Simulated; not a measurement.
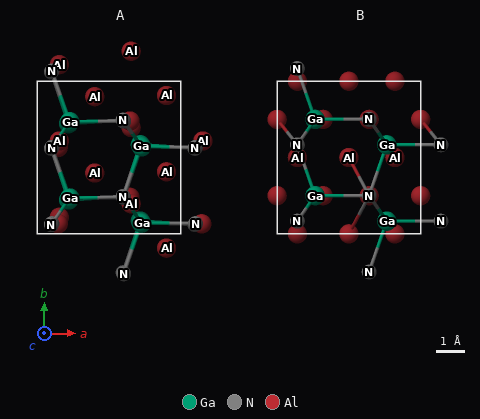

Two geometries of an interface cell of composition AlGaN, drawn at one scale. One is the start of a relaxation, the other its converged end. A ball-and-stick model of the cell of the calculation (origin shifted), seen along the c axis.

The calculation used DFT PBE, scalar-relativistic, plane waves, PAW. (plane-wave cutoff 420 eV; k-point mesh 7 × 6 × 2; occupations gaussian; smearing width 0.1 eV; no spin polarisation; cell relaxed at fixed a, b, gamma, alpha, beta; force threshold 0.02 eV/Å; at most 70 steps)

**Which of the two is the end point?**

Structure A is the relaxed one. Case: film shifted by (0, 0) in the plane. The atom that moves furthest relative to the cell is an Al atom (1.66 Å in a general direction near [3 3 −1]). By element the largest moves are Al 1.66 Å, N 0.36 Å, Ga 0.35 Å. The drawn cell changes as follows: a unchanged at 5.243 Å, b unchanged at 5.574 Å, c 16.492 → 16.946 Å (+2.8 %); the volume changes by +2.8 %. Among the contacts that change: Al–N 2.284 → 3.766 Å, Al–Ga 2.260 → 2.905 Å, Al–Ga 2.156 → 2.683 Å, Al–Ga 2.206 → 2.683 Å. Near contacts open: Al–N (2.28 → 3.77 Å). Bond angles that change, for instance: Ga–N–Al 133.1° → 93.7°, Ga–N–Al 123.5° → 93.7°, Ga–N–Al 68.6° → 97.1°. After 16 accepted moves (19 points after the start) the energy has fallen by 5.492 eV per cell of the calculation. Largest force component: 4.5 eV/Å at the start, 0.0061 eV/Å at the end. The pressure goes from 3.78 to 1.90 GPa. The line search rejected the trial step at point 14 of the run, counted from 0. The SCF was repeated twice at an unchanged geometry on a basis and grid sized afresh for the cell, which shifted the energy by 30.8 meV per cell of the calculation at most. The run took 32 min on 8 threads of Intel(R) Xeon(R) Processor @ 2.70GHz, with other jobs on the host, peak memory 4.8 GiB.
